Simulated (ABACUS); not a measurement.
Run report: Se, geometry relaxation (part 1 of 2)

The run: geometry relaxation of Se (3 atoms in the cell). Method and program: Kohn-Sham DFT of a periodic cell, PBEsol, SG15 ONCV 1.2 PBE, no spin polarisation (ABACUS 3.10.1).

The structure derives from an entry of the Crystallography Open Database.

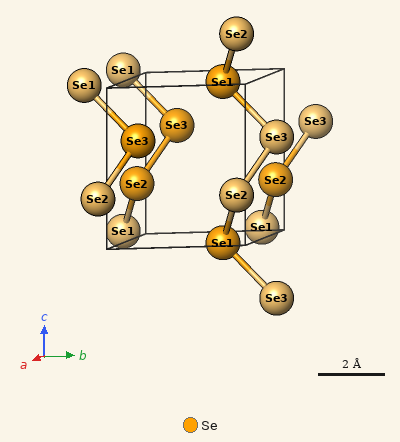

Fig. 1: The structure as given in the input (ball-and-stick view of the cell of the calculation, seen slightly off an axis; neighbours outside the cell are drawn fainter; atoms are numbered from 1 in the order of the input). Near neighbours in the crystal (not all of them lie inside the picture): Se has 2 Se at 2.37 Å.

## Input
```python
"""Relaxation by an ASE optimiser with ABACUS as a small file-based calculator."""
import re
import subprocess
import spglib
from ase import Atoms
import numpy as np
from ase.calculators.calculator import Calculator, all_changes
from ase.filters import FrechetCellFilter
from ase.io import read
from ase.optimize import BFGS
from ase.stress import full_3x3_to_voigt_6_stress
from ase.units import Bohr, GPa

atoms = read("Se.cif")
cell, frac, numbers = spglib.standardize_cell((atoms.cell[:], atoms.get_scaled_positions(), atoms.numbers), to_primitive=True, symprec=1e-4)
atoms = Atoms(numbers=numbers, cell=cell, scaled_positions=frac, pbc=True)  # the primitive cell
atoms = atoms[(-atoms.numbers).argsort(kind="stable")]  # ABACUS lists atoms element by element
pseudo = {'Se': 'Se_ONCV_PBE-1.2.upf'}
orbital = {}
magmoms = None
kmesh = [6, 6, 5]
params = {
    'suffix': 'Se',
    'calculation': 'scf',
    'basis_type': 'pw',
    'pseudo_dir': './',
    'symmetry': 1,
    'dft_functional': 'pbesol',
    'ecutwfc': 87,
    'pseudo_rcut': 10,
    'nspin': 1,
    'nbands': 13,
    'ks_solver': 'dav',
    'smearing_method': 'fd',
    'smearing_sigma': 0.00367493,
    'scf_thr': 1e-08,
    'scf_nmax': 100,
    'mixing_type': 'broyden',
    'mixing_beta': 0.7,
    'cal_force': 1,
    'cal_stress': 1,
    'kpar': 4,
}


def write_input(atoms):
    symbols = atoms.get_chemical_symbols()
    elements = list(dict.fromkeys(symbols))
    lines = ["ATOMIC_SPECIES"] + [f"{e} {atoms.get_masses()[symbols.index(e)]:.4f} {pseudo[e]}" for e in elements]
    if orbital:
        lines += ["", "NUMERICAL_ORBITAL"] + [orbital[e] for e in elements]
    lines += ["", "LATTICE_CONSTANT", f"{1 / Bohr:.10f}", "", "LATTICE_VECTORS"]
    lines += [" ".join(f"{x:.10f}" for x in v) for v in atoms.cell]
    lines += ["", "ATOMIC_POSITIONS", "Direct"]
    for e in elements:
        lines += ["", e, "0.0", str(symbols.count(e))]
        for i, p in enumerate(atoms.get_scaled_positions(wrap=False)):
            if symbols[i] == e:
                mag = "" if magmoms is None else " mag " + " ".join(str(x) for x in (magmoms[i] if isinstance(magmoms[i], list) else [magmoms[i]]))
                lines.append(" ".join(f"{x:.10f}" for x in p) + " 1 1 1" + mag)
    open("STRU", "w").write("\n".join(lines) + "\n")
    open("KPT", "w").write("K_POINTS\n0\nGamma\n%d %d %d 0 0 0\n" % tuple(kmesh))
    open("INPUT", "w").write("INPUT_PARAMETERS\n" + "".join(f"{k:<20s}{v}\n" for k, v in params.items()))


class Abacus(Calculator):
    implemented_properties = ["energy", "free_energy", "forces", "stress"]

    def calculate(self, atoms=None, properties=("energy",), system_changes=all_changes):
        super().calculate(atoms, properties, system_changes)
        write_input(self.atoms)
        subprocess.run(['mpirun', '-np', '4', 'abacus'], check=True)
        log = open("OUT.Se/running_scf.log").read()
        if "charge density convergence is achieved" not in log:
            raise RuntimeError("SCF not converged")
        rows = lambda title, n: np.array([l.split()[-3:] for l in log.split(title)[-1].split("\n")[2:2 + n]], float)
        energy = float(re.findall(r"FINAL_ETOT_IS (\S+)", log)[-1])
        stress = -rows("TOTAL-STRESS", 3) / 10 * GPa  # ABACUS prints kbar, compression positive
        self.results = dict(energy=energy, free_energy=energy, forces=rows("TOTAL-FORCE", len(self.atoms)), stress=full_3x3_to_voigt_6_stress(stress))


atoms.calc = Abacus()
opt = BFGS(FrechetCellFilter(atoms), logfile="opt.log", trajectory="relax.traj")
print("optimiser converged:", opt.run(fmax=0.01, steps=60))
```

## File Se.cif
```
data_Se
_cell_length_a 4.36620000
_cell_length_b 4.36620000
_cell_length_c 4.95360000
_cell_angle_alpha 90.00000000
_cell_angle_beta 90.00000000
_cell_angle_gamma 120.00000000
_space_group_name_H-M_alt 'P3_121'
_space_group_name_Hall 'P 31 2"'
_space_group_IT_number 152
loop_
_space_group_symop_operation_xyz
'x,y,z'
'-y,x-y,z+1/3'
'-x+y,-x,z+2/3'
'y,x,-z'
'x-y,-y,-z+2/3'
'-x,-x+y,-z+1/3'
loop_
_atom_site_label
_atom_site_type_symbol
_atom_site_symmetry_multiplicity
_atom_site_Wyckoff_symbol
_atom_site_fract_x
_atom_site_fract_y
_atom_site_fract_z
_atom_site_occupancy
Se1 Se 3 a 0.7746000000 0.7746000000 0.0000000000 1
```

## File INPUT
```
INPUT_PARAMETERS
suffix              Se
calculation         scf
basis_type          pw
pseudo_dir          ./
symmetry            1
dft_functional      pbesol
ecutwfc             87
pseudo_rcut         10
nspin               1
nbands              13
ks_solver           dav
smearing_method     fd
smearing_sigma      0.00367493
scf_thr             1e-08
scf_nmax            100
mixing_type         broyden
mixing_beta         0.7
cal_force           1
cal_stress          1
kpar                4
```

## File STRU
```
ATOMIC_SPECIES
Se 78.9710 Se_ONCV_PBE-1.2.upf

LATTICE_CONSTANT
1.8897261258

LATTICE_VECTORS
4.0278420059 0.0000000000 -0.0000000000
-2.0139210030 3.4882134996 -0.0000000000
0.0000000000 -0.0000000000 5.1584332556

ATOMIC_POSITIONS
Direct

Se
0.0
3
0.7472235936 0.7472235936 -0.0000000000 1 1 1
0.2527764064 -0.0000000000 0.3333333333 1 1 1
-0.0000000000 0.2527764064 0.6666666667 1 1 1
```

## File KPT
```
K_POINTS
0
Gamma
6 6 5 0 0 0
```

Hardware: 4 threads of AMD EPYC (Zen 3), 16 GiB of memory available, shared host.

Launched with:
```bash
OMP_NUM_THREADS=1 python run_abacus.py > log
```

## Output
```
ABACUS v3.10.1

               Atomic-orbital Based Ab-initio Computation at UStc

 ------------------------------------------------------------------------------------

 READING GENERAL INFORMATION
                           global_out_dir = OUT.Se/
                           global_in_card = INPUT
                               pseudo_dir = ./
                              orbital_dir =
                                    DSIZE = 4
                                    GSIZE = 1

 READING UNITCELL INFORMATION
                                    ntype = 1
                  lattice constant (Bohr) = 1.88973
              lattice constant (Angstrom) = 1

 READING ATOM TYPE 1
                               atom label = Se
                      L=0, number of zeta = 1
                      L=1, number of zeta = 1
                      L=2, number of zeta = 1
             number of atom for this type = 3

                        TOTAL ATOM NUMBER = 3
DIRECT COORDINATES
    atom                   x                   y                   z     mag                  vx                  vy                  vz
taud_Se1            0.7472235936        0.7472235936        0.0000000000  0.0000        0.0000000000        0.0000000000        0.0000000000
taud_Se2            0.2527764064        0.0000000000        0.3333333333  0.0000        0.0000000000        0.0000000000        0.0000000000
taud_Se3            0.0000000000        0.2527764064        0.6666666667  0.0000        0.0000000000        0.0000000000        0.0000000000

                          Volume (Bohr^3) = 489.091
                             Volume (A^3) = 72.4758

 Lattice vectors: (Cartesian coordinate: in unit of a_0)
             +4.02784                  +0                  -0
             -2.01392            +3.48821                  -0
                   +0                  -0            +5.15843
 Reciprocal vectors: (Cartesian coordinate: in unit of 2 pi/a_0)
            +0.248272            +0.14334                  +0
                   -0            +0.28668                  +0
                   +0                  +0           +0.193857
 The esolver type has been set to : ksdft_pw

                PAO radial cut off (Bohr) = 10

 Read in pseudopotential file is Se_ONCV_PBE-1.2.upf
                     pseudopotential type = NC
          exchange-correlation functional = PBE
                 nonlocal core correction = 0
                        valence electrons = 6
                                     lmax = 2
                           number of zeta = 0
                     number of projectors = 6
                           L of projector = 0
                           L of projector = 0
                           L of projector = 1
                           L of projector = 1
                           L of projector = 2
                           L of projector = 2
 XC functional updated to : pbesol
          exchange-correlation functional = PBESOL
     initial pseudo atomic orbital number = 0

 SETUP THE ELECTRONS NUMBER
            electron number of element Se = 6
      total electron number of element Se = 18
            AUTOSET number of electrons:  = 18
                           occupied bands = 9
                                   NBANDS = 13
                                   NLOCAL = 27

 SETUP THE PLANE WAVE BASIS
 energy cutoff for charge/potential (unit:Ry) = 348
            fft grid for charge/potential = [ 45, 45, 60 ]
                        fft grid division = [ 1, 1, 1 ]
        big fft grid for charge/potential = [ 45, 45, 60 ]
                                     nbxx = 121500
                                     nrxx = 121500

 SETUP PLANE WAVES FOR CHARGE/POTENTIAL
                    number of plane waves = 53697
                         number of sticks = 1393

 PARALLEL PW FOR CHARGE/POTENTIAL
     PROC   COLUMNS(POT)             PW
        1           1393          53697
 --------------- sum -------------------
        1           1393          53697
                            number of |g| = 2412
                                  max |g| = 31.4629
                                  min |g| = 0

----------- Double Check Mixing Parameters Begin ------------
mixing_type: broyden
mixing_beta: 0.7
mixing_gg0: 1
mixing_gg0_min: 0.1
mixing_ndim: 8
----------- Double Check Mixing Parameters End ------------

 LATTICE VECTORS: (CARTESIAN COORDINATE: IN UNIT OF A0)
             +4.02784                  +0                  -0
             -2.01392            +3.48821                  -0
                   +0                  -0            +5.15843
                       right hand lattice = 1
                                   NORM_A = 4.02784
                                   NORM_B = 4.02784
                                   NORM_C = 5.15843
                           ALPHA (DEGREE) = 90
                           BETA  (DEGREE) = 90
                           GAMMA (DEGREE) = 120

 The lattice vectors have been changed (STRU_SIMPLE.cif)

(for optimal symmetric configuration:)
                             BRAVAIS TYPE = 4
                     BRAVAIS LATTICE NAME = 04. Hexagonal cell
                                    ibrav = 4
                                    IBRAV = 4
                                  BRAVAIS = HEXAGONAL CELL
                       LATTICE CONSTANT A = 4.02784
                                C/A RATIO = 1.28069
Original cell was already a primitive cell.
                        ROTATION MATRICES = 24
              PURE POINT GROUP OPERATIONS = 2
                   SPACE GROUP OPERATIONS = 6
                                       C2 = 1
                                       C3 = 0
                                       C4 = 0
                                       C6 = 0
                                       S1 = 0
                                       S3 = 0
                                       S4 = 0
                                       S6 = 0
                              POINT GROUP = C_2
                                       C2 = 3
                                       C3 = 2
                                       C4 = 0
                                       C6 = 0
                                       S1 = 0
                                       S3 = 0
                                       S4 = 0
                                       S6 = 0
               POINT GROUP IN SPACE GROUP = D_3

 SETUP K-POINTS
                                    nspin = 1
                   Input type of k points = Monkhorst-Pack(Gamma)
                                   nkstot = 180
                       right hand lattice = 1
(for reciprocal lattice: )
                             BRAVAIS TYPE = 4
                     BRAVAIS LATTICE NAME = 04. Hexagonal cell
                                    ibrav = 4
                       right hand lattice = 1
(for k-lattice: )
                             BRAVAIS TYPE = 4
                     BRAVAIS LATTICE NAME = 04. Hexagonal cell
                                    ibrav = 4
                       right hand lattice = 1
                        ROTATION MATRICES = 24
                               nkstot_ibz = 27
K-POINTS REDUCTION ACCORDING TO SYMMETRY
     IBZ    DIRECT_X    DIRECT_Y    DIRECT_Z  WEIGHT  ibz2bz
       1  0.00000000  0.00000000  0.00000000  0.0056       0
       2 -0.16666667  0.16666667  0.00000000  0.0333       1
       3 -0.33333333  0.33333333  0.00000000  0.0333       2
       4  0.50000000  0.50000000  0.00000000  0.0167       3
       5 -0.16666667  0.33333333  0.00000000  0.0333       7
       6  0.50000000  0.33333333  0.00000000  0.0667       8
       7  0.33333333  0.33333333  0.00000000  0.0111      14
       8  0.00000000  0.00000000  0.20000000  0.0111      36
       9 -0.16666667  0.16666667  0.20000000  0.0333      37
      10 -0.33333333  0.33333333  0.20000000  0.0333      38
      11  0.50000000  0.50000000  0.20000000  0.0333      39
      12  0.33333333 -0.33333333  0.20000000  0.0333      40
      13  0.16666667 -0.16666667  0.20000000  0.0333      41
      14 -0.16666667  0.33333333  0.20000000  0.0667      43
      15  0.50000000  0.33333333  0.20000000  0.0667      44
      16  0.33333333  0.50000000  0.20000000  0.0667      45
      17  0.33333333  0.33333333  0.20000000  0.0222      50
      18  0.00000000  0.00000000  0.40000000  0.0111      72
      19 -0.16666667  0.16666667  0.40000000  0.0333      73
      20 -0.33333333  0.33333333  0.40000000  0.0333      74
      21  0.50000000  0.50000000  0.40000000  0.0333      75
      22  0.33333333 -0.33333333  0.40000000  0.0333      76
      23  0.16666667 -0.16666667  0.40000000  0.0333      77
      24 -0.16666667  0.33333333  0.40000000  0.0667      79
      25  0.50000000  0.33333333  0.40000000  0.0667      80
      26  0.33333333  0.50000000  0.40000000  0.0667      81
      27  0.33333333  0.33333333  0.40000000  0.0222      86

                               nkstot now = 27
[... K-POINTS DIRECT COORDINATES: 27 rows ...]

           k-point number in this process = 7
       minimum distributed K point number = 6
[... stars of the k points ...]

[... K-POINTS CARTESIAN COORDINATES: 7 rows ...]

[... K-POINTS DIRECT COORDINATES: 7 rows ...]

 SETUP PLANE WAVES FOR WAVE FUNCTIONS
     energy cutoff for wavefunc (unit:Ry) = 87
              fft grid for wave functions = [ 45, 45, 60 ]
                    number of plane waves = 8683
                         number of sticks = 421

 PARALLEL PW FOR WAVE FUNCTIONS
     PROC   COLUMNS(POT)             PW
        1            421           8683
 --------------- sum -------------------
        1            421           8683

 SETUP NONLOCAL PSEUDOPOTENTIALS IN PLANE WAVE BASIS
 Se non-local projectors:
 projector 1 L=0
 projector 2 L=0
 projector 3 L=1
 projector 4 L=1
 projector 5 L=2
 projector 6 L=2
      TOTAL NUMBER OF NONLOCAL PROJECTORS = 54

 Init Non-Local PseudoPotential table :
 Init Non-Local-Pseudopotential done.

                                     npwx = 6749

 -------------------------------------------
 SELF-CONSISTENT
 -------------------------------------------
                                 init_chg = atomic

 PW ALGORITHM --------------- ION=   1  ELEC=   1--------------------------------

 Notice: Threshold on eigenvalues was too large.
 hsover_error=0.18 > DRHO=0.0227345
 Origin diag ethr = 0.01
 New diag ethr = 0.000126303

 Density error is 0.0221220607143
                          Error Threshold = 0.000126302637558
----------------------------------------------------------
     Energy           Rydberg                 eV
----------------------------------------------------------
 E_KohnSham     -56.5986818929       -770.0645730334
 E_Harris       -56.7174827044       -771.6809409957
 E_Fermi        0.4904813002         6.6733404446
----------------------------------------------------------

 PW ALGORITHM --------------- ION=   1  ELEC=   2--------------------------------

 Density error is 0.0014408825669
                          Error Threshold = 0.000122900337302
----------------------------------------------------------
     Energy           Rydberg                 eV
----------------------------------------------------------
 E_KohnSham     -56.5996093189       -770.0771913103
 E_Harris       -56.5950769112       -770.0155247408
 E_Fermi        0.4875659093         6.6336745169
----------------------------------------------------------

 PW ALGORITHM --------------- ION=   1  ELEC=   3--------------------------------

 Density error is 1.81782790346e-05
                          Error Threshold = 8.00490314946e-06
----------------------------------------------------------
     Energy           Rydberg                 eV
----------------------------------------------------------
 E_KohnSham     -56.5996913621       -770.0783075653
 E_Harris       -56.5998520824       -770.0804942778
 E_Fermi        0.4877655185         6.6363903399
----------------------------------------------------------

 PW ALGORITHM --------------- ION=   1  ELEC=   4--------------------------------

 Density error is 1.56577357558e-06
                          Error Threshold = 1.00990439081e-07
----------------------------------------------------------
     Energy           Rydberg                 eV
```

Hardware: 4 MPI ranks of AMD EPYC 7R43 (Zen 3).
